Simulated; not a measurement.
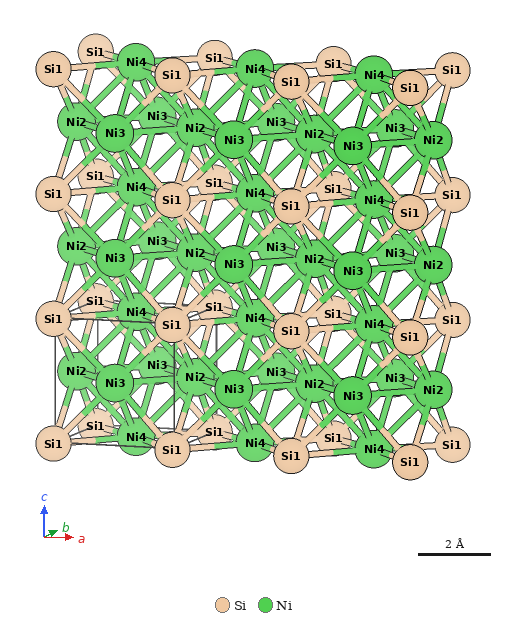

Fig. 1: The input geometry of run A (ball-and-stick view of the cell of the calculation, repeated 3 × 1 × 3, seen slightly off an axis; atoms are numbered from 1 in the order of the input).

**Two runs on Ni₃Si**

System: Ni₃Si (4 atoms in the cell).
Method of run A: DFT PBEsol, scalar-relativistic, plane waves, PAW, spin-polarised.

The structure derives from an entry of the Crystallography Open Database. Text and figures count atoms from 1; the logs count them from 0 in places.

## The input, run A
```yaml
crystal:
  lattice:
    - [3.542, 0.0, 0.0]
    - [0.0, 3.542, 0.0]
    - [0.0, 0.0, 3.542]
  atoms:
    - { symbol: Si, position: [-0.0058753794, -0.0268412936, -0.0064889645] }
    - { symbol: Ni, position: [0.0, 0.5, 0.5] }
    - { symbol: Ni, position: [0.5, 0.0, 0.5] }
    - { symbol: Ni, position: [0.5, 0.5, 0.0] }
magnetization:
  spin_polarized: true
basis:
  ecutwfc: 500
  fft_grid_basis: typed
kpoints:
  mp_grid: { grid: [10, 10, 10] }
hamiltonian:
  xc: pbesol
  pseudopotentials: { kind: paw }
scf:
  occupations: { method: gaussian, width: 0.05 }
output:
  forces: true
  stress: true
  eigenvalues: true
  bader: true
  write_density: true
  volumetric_format: npy
  populations: true
```

Launched with:
```bash
dft run input.yaml --threads 2 --pin off --max-ram 4096MiB --backend cpu --events-out ev --progress --plain --runs-dir out
```

Hardware: 2 threads of AMD EPYC (Zen 3), 32 GiB of memory available, shared host.

## Output, shortened to warnings, some set-up lines, iterations and results (run A)
```
Basis set: ecut = 500 eV, 1141 PW (Γ), exchange–correlation on 54×54×54 points (8 copies of the dense FFT grid, shifted against one another)
Symmetry: 1 space group operations
k-points: 504 of 1000 (time reversal used)
Initial density: superposition of atomic densities (chi_scale 0.1, normalization cell, long waves kept (reshape's long-wave potential 0.00 eV rms))
[...]
SCF iter   1: F=—  HF=-18038.913995 eV  |F-HF|=—  |Δ(HF+E_count)|=         —  Δρ=3.70e-2 (↑3.70e-2 ↓3.70e-2)  dr2=2.71e0  dr2_m=0.00e0  M=0.000 μB ∫|m|=0.000 μB  β_m=0.30  …
SCF iter   2: F=—  HF=-18036.064982 eV  |F-HF|=—  |Δ(HF+E_count)|=    2.85e0  Δρ=1.40e-1 (↑1.10e-1 ↓1.40e-1)  dr2=4.04e-1  dr2_m=6.28e0  M=3.462 μB ∫|m|=3.462 μB  …
SCF iter   3: F=—  HF=-18038.148145 eV  |F-HF|=—  |Δ(HF+E_count)|=         —  Δρ=7.18e-2 (↑7.18e-2 ↓6.68e-2)  dr2=5.34e-1  dr2_m=1.86e0  M=1.033 μB ∫|m|=1.244 μB  β_m=0.30  …
SCF iter   4: F=—  HF=-18038.221497 eV  |F-HF|=—  |Δ(HF+E_count)|=   7.34e-2  Δρ=6.90e-2 (↑5.82e-2 ↓6.90e-2)  dr2=5.07e-1  dr2_m=1.59e0  M=0.675 μB ∫|m|=0.959 μB  β_m=0.57  …
SCF iter   5: F=—  HF=-18038.562513 eV  |F-HF|=—  |Δ(HF+E_count)|=   3.41e-1  Δρ=4.90e-2 (↑4.90e-2 ↓1.81e-2)  dr2=9.96e-1  dr2_m=1.09e-1  M=0.283 μB ∫|m|=0.487 μB  β_m=0.59  …
[... 10 lines ...]
SCF iter  16: F=—  HF=-18038.376410 eV  |F-HF|=—  |Δ(HF+E_count)|=   6.06e-7  Δρ=1.28e-5 (↑1.28e-5 ↓1.28e-5)  dr2=1.98e-7  dr2_m=0.00e0  M=0.000 μB ∫|m|=0.000 μB  β_m=0.67  …
SCF iter  17: F=—  HF=-18038.376411 eV  |F-HF|=—  |Δ(HF+E_count)|=   2.92e-8  Δρ=1.03e-5 (↑1.03e-5 ↓1.03e-5)  dr2=1.37e-7  dr2_m=0.00e0  M=0.000 μB ∫|m|=0.000 μB  β_m=0.74  …
SCF iter  18: F=—  HF=-18038.376411 eV  |F-HF|=—  |Δ(HF+E_count)|=   7.52e-8  Δρ=3.31e-5 (↑3.31e-5 ↓3.31e-5)  dr2=1.49e-6  dr2_m=0.00e0  M=0.000 μB ∫|m|=0.000 μB  β_m=0.45  …
SCF iter  19: F=-18038.376410 eV  HF=-18038.376410 eV  |F-HF|=2.30e-9  |Δ(HF+E_count)|=   9.32e-8  Δρ=1.39e-6 (↑1.39e-6 ↓1.39e-6)  dr2=3.15e-9  dr2_m=0.00e0  M=0.000 μB …
SCF 1 converged in 19 iterations: F = -18038.376410 eV  dr2 = 3.15e-9
SCF converged after 19 iterations
Magnetization: 0.0000 μB (29.0000 up, 29.0000 down)
Absolute magnetization: 0.0000 μB (∫|ρ↑−ρ↓|)
Spin contamination: 0.0000 ħ² per cell (⟨S²⟩ above its minimum at these occupations)
Per-site moments (μB) at R_I (Å): [(0.0, 0.9989595587129158), (0.0, 0.9989595587129158), (0.0, 1.0211155560885514), (0.0, 0.9996149482154448)]
Free energy (F): -18038.376410 eV
Harris-Foulkes:  -18038.376410 eV  (|F-HF|=2.30e-9)
Internal energy: -18038.373443 eV  (E = F + TS)
E sigma→0 (E₀):  -18038.374927 eV
Entropy (-TS):   -0.002968 eV (-0.742 meV/atom)
Fermi energy:    16.669842 eV
--- Per-component energies (eV) ---
  E_band       = -882.400420
  E_kinetic    = 894.070943
  E_local      = -11768.464985  (includes V_loc(G=0)·N_el)
  E_nonlocal   = 1936.194403
  E_hartree    = 5006.506833
  E_xc         = -310.361337
  E_vxc        = -377.858129  (∫ρ·V_xc dr)
  E_paw        = -5286.841460  (= ΣΔE_a)
  E_vpaw       = -1579.357873  (= ΣTr[D̂ρ^β])
  E_aug_tail   = 0.000637  (compensation charges beyond the density's cutoff)
  E_ewald      = -8510.101904
  E_core_change = 0.623427  (= ΣΔE_core)
  E_smearing   = -0.002968  (= −TS)
  E_closure    = -0.000000  (closes the sum)
  Σ components = -18038.376410   (vs F -18038.376410, Δ=0.00e0)
--- Forces (eV/Å), atoms counted from 1 ---
  atom   1  Si     0.08517490     0.38026090     0.09404920
  atom   2  Ni     0.00534212    -0.20154630    -0.05314386
  atom   3  Ni    -0.04241784     0.02254475    -0.04679904
  atom   4  Ni    -0.04809925    -0.20125658     0.00589464
  max |Σ_I F_I| component: 2.78e-6 eV/Å
--- Stress (GPa, compression-positive) ---
      -13.801238       0.146355       0.033823
        0.146355     -13.616198       0.161720
        0.033824       0.161720     -13.798924
  P = ⅓ Tr σ = -13.7388 GPa (-137.388 kbar)
--- Löwdin populations: 4 sites ---
  site symbol       q [e]    m [muB]
     0     Si      4.3997     0.0000
     1     Ni     17.6343     0.0000
     2     Ni     17.6338     0.0000
     3     Ni     17.6343     0.0000
  spilling = 0.012032 (of n_electrons = 58.000000)
--- Bader charges: 4 sites ---
  site symbol  charge [e]  shift [e]    m [muB]
     0     Si      0.4541     0.0056     0.0000
     1     Ni     -0.1537     0.0018     0.0000
     2     Ni     -0.1468     0.0020     0.0000
     3     Ni     -0.1536     0.0018     0.0000
  estimated error of the sums over rays = 4.7e-4 e
```

The input of run B differs as follows (lines with − go, lines with + come):
```diff
-    - { symbol: Si, position: [-0.0058753794, -0.0268412936, -0.0064889645] }
+    - { symbol: Si, position: [0.0, 0.0, 0.0] }
-  xc: pbesol
+  xc: r2scan
```

How does run B compare with run A?

The total energies belong to different methods, so their difference says nothing on which is more stable or more accurate. The net moment of the cell goes from 0.00 to 0.12 μB. The largest force goes from 0.401 to 0.000 eV/Å. The functional changes from PBEsol to r2SCAN. The SCF takes 16 iterations against 19. The irreducible k-points go from 504 to 56. On the same kind of shared host run B took about 0.23 times as long.

## Output, shortened to warnings, some set-up lines, iterations and results (run B)
```
Basis set: ecut = 500 eV, 1141 PW (Γ), exchange–correlation on 108×108×108 points (64 copies of the dense FFT grid, shifted against one another)
Symmetry: 48 space group operations
k-points: 56 of 1000
Initial density: superposition of atomic densities (chi_scale 0.1, normalization cell, long waves kept (reshape's long-wave potential 0.00 eV rms))
[...]
SCF iter   1: F=—  HF=-18177.074342 eV  |F-HF|=—  |Δ(HF+E_count)|=         —  Δρ=5.87e-2 (↑5.87e-2 ↓5.87e-2)  dr2=5.46e0  dr2_τ=3.50e-2  dr2_m=0.00e0  M=0.000 μB ∫|m|=0.000 …
SCF iter   2: F=—  HF=-18174.312298 eV  |F-HF|=—  |Δ(HF+E_count)|=    2.76e0  Δρ=1.30e-1 (↑1.10e-1 ↓1.30e-1)  dr2=3.10e-1  dr2_τ=3.54e-2  dr2_m=5.81e0  M=3.321 μB ∫|m|=3.321 …
SCF iter   3: F=—  HF=-18176.341518 eV  |F-HF|=—  |Δ(HF+E_count)|=         —  Δρ=4.69e-2 (↑4.69e-2 ↓4.58e-2)  dr2=5.15e-1  dr2_τ=1.22e-2  dr2_m=7.68e-1  M=1.438 μB ∫|m|=1.683 …
SCF iter   4: F=—  HF=-18176.375569 eV  |F-HF|=—  |Δ(HF+E_count)|=   3.41e-2  Δρ=4.68e-2 (↑3.35e-2 ↓4.68e-2)  dr2=5.10e-1  dr2_τ=2.53e-3  dr2_m=5.90e-1  M=1.257 μB ∫|m|=1.513 …
SCF iter   5: F=—  HF=-18176.623552 eV  |F-HF|=—  |Δ(HF+E_count)|=   2.48e-1  Δρ=4.13e-2 (↑4.13e-2 ↓1.62e-2)  dr2=6.92e-1  dr2_τ=1.78e-3  dr2_m=7.76e-2  M=0.869 μB ∫|m|=1.233 …
[... 7 lines ...]
SCF iter  13: F=-18176.557565 eV  HF=-18176.557565 eV  |F-HF|=9.89e-9  |Δ(HF+E_count)|=   1.33e-7  Δρ=5.65e-6 (↑5.65e-6 ↓5.26e-6)  dr2=4.64e-8  dr2_τ=1.23e-10  dr2_m=3.61e-9  …
SCF iter  14: F=-18176.557565 eV  HF=-18176.557565 eV  |F-HF|=6.80e-10  |Δ(HF+E_count)|=   1.91e-8  Δρ=4.10e-6 (↑4.10e-6 ↓8.52e-7)  dr2=4.31e-9  dr2_τ=1.61e-11  dr2_m=2.05e-9 …
SCF iter  15: F=-18176.557565 eV  HF=-18176.557565 eV  |F-HF|=1.49e-10  |Δ(HF+E_count)|=   2.76e-9  Δρ=1.11e-6 (↑3.17e-7 ↓1.11e-6)  dr2=3.74e-10  dr2_τ=9.68e-13  …
SCF iter  16: F=-18176.557565 eV  HF=-18176.557565 eV  |F-HF|=7.28e-12  |Δ(HF+E_count)|=  1.86e-10  Δρ=1.58e-7 (↑1.58e-7 ↓7.20e-8)  dr2=1.07e-11  dr2_τ=4.98e-14  …
SCF 1 converged in 16 iterations: F = -18176.557565 eV  dr2 = 1.07e-11
SCF converged after 16 iterations
Magnetization: 0.1234 μB (29.0617 up, 28.9383 down)
Absolute magnetization: 0.2084 μB (∫|ρ↑−ρ↓|, with the PAW one-centre terms)
Spin contamination: 0.0016 ħ² per cell (⟨S²⟩ above its minimum at these occupations)
Per-site moments (μB) at R_I (Å): [(-0.007884728943903085, 1.0331360403221348), (0.05235735209346222, 1.0331360403221348), (0.052357352093463164, 1.0331360403221348), (0.052357352093462324, 1.0331360403221348)]
Free energy (F): -18176.557565 eV
Harris-Foulkes:  -18176.557565 eV  (|F-HF|=7.28e-12)
Internal energy: -18176.554947 eV  (E = F + TS)
E sigma→0 (E₀):  -18176.556256 eV
Entropy (-TS):   -0.002618 eV (-0.655 meV/atom)
Fermi energy:    16.681321 eV
--- Per-component energies (eV) ---
  E_band       = -953.539307
  E_kinetic    = 892.109810
  E_local      = -11790.810864  (includes V_loc(G=0)·N_el)
  E_nonlocal   = 1947.469620
  E_hartree    = 5032.912594
  E_xc         = -289.287752
  E_vxc        = -403.498272  (∫ρ·V_xc dr)
  E_paw        = -5456.405615  (= ΣΔE_a)
  E_vpaw       = -1693.058726  (= ΣTr[D̂ρ^β])
  E_aug_tail   = 0.000653  (compensation charges beyond the density's cutoff)
  E_vtau       = 28.422890  (kinetic-family band-sum trace: ∫τ·v_τ [+ j·A + Jᵃ·Aᵃ] dr)
  E_ewald      = -8511.566755
  E_core_change = -0.976639  (= ΣΔE_core)
  E_smearing   = -0.002618  (= −TS)
  E_closure    = -0.000000  (closes the sum)
  Σ components = -18176.557565   (vs F -18176.557565, Δ=0.00e0)
--- Forces (eV/Å), atoms counted from 1 ---
  atom   1  Si    -0.00000000    -0.00000000     0.00000000
  atom   2  Ni     0.00000000    -0.00000000     0.00000000
  atom   3  Ni     0.00000000    -0.00000000     0.00000000
  atom   4  Ni    -0.00000000     0.00000000     0.00000000
  max |Σ_I F_I| component: 6.14e-29 eV/Å
--- Stress (GPa, compression-positive) ---
      -13.605429       0.000000       0.000000
        0.000000     -13.605429       0.000000
       -0.000000       0.000000     -13.605429
  P = ⅓ Tr σ = -13.6054 GPa (-136.054 kbar)
--- Löwdin populations: 4 sites ---
  site symbol       q [e]    m [muB]
     0     Si      4.4132    -0.0179
     1     Ni     17.6324     0.0517
     2     Ni     17.6324     0.0517
     3     Ni     17.6324     0.0517
  spilling = 0.011888 (of n_electrons = 58.000000)
--- Bader charges: 4 sites ---
  site symbol  charge [e]  shift [e]    m [muB]
     0     Si      0.3515     0.0067    -0.0149
     1     Ni     -0.1172     0.0022     0.0461
     2     Ni     -0.1172     0.0022     0.0461
     3     Ni     -0.1172     0.0022     0.0461
  estimated error of the sums over rays = 2.8e-4 e
```

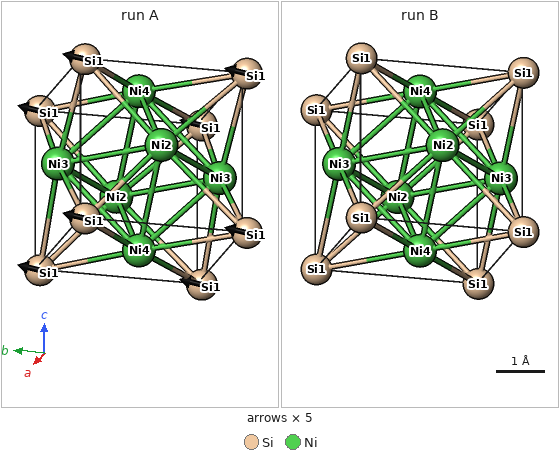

Fig. 2: The two input geometries at one scale (ball-and-stick view of the cell of the calculation, seen at an oblique angle). The black arrows on the first give the shifts of the atoms relative to the cell, magnified 5 times. The largest move is that of Si1, 0.100 Å. Ni stays in place. The cell stays as it was. Among the contacts that change: Si1–Ni2 2.589 → 2.505 Å, Si1–Ni4 2.454 → 2.505 Å, Si1–Ni3 2.537 → 2.505 Å.

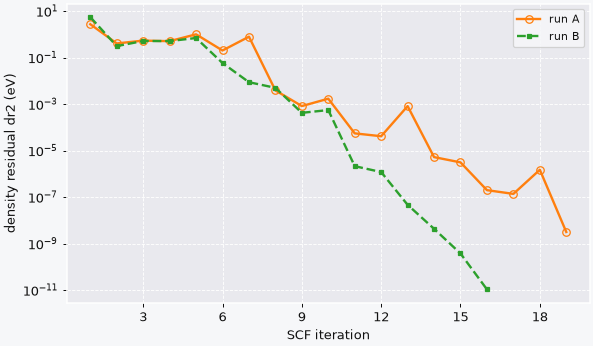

Fig. 3: Convergence of the two runs: density residual dr2 against the SCF iteration. Run A takes 19 iterations in all, and run B takes 16.

## The two runs side by side

```tsv
quantity	run A	run B
outcome	converged	converged
free energy per atom (eV)	−4509.5941	−4544.1394
energy per atom, smearing taken to zero (eV)	−4509.5937	−4544.1391
gap on the mesh (eV)	0.00	0.00
net moment of the cell (μB)	0.00	0.12
absolute moment of the cell (μB)	0.00	0.21
pressure (GPa)	−13.74	−13.61
largest force (eV/Å)	0.401	0.000
SCF iterations	19	16
irreducible k-points	504	56
plane waves at Γ	1141	1141
wall time (shared host)	2.7 min	37 s
```

For both runs: Warnings: spin is on but no starting moments are given. For run A: The cell is under a tension of 13.7 GPa at this level, so it is not at its volume of zero pressure. For run B: The cell is under a tension of 13.6 GPa at this level, so it is not at its volume of zero pressure.
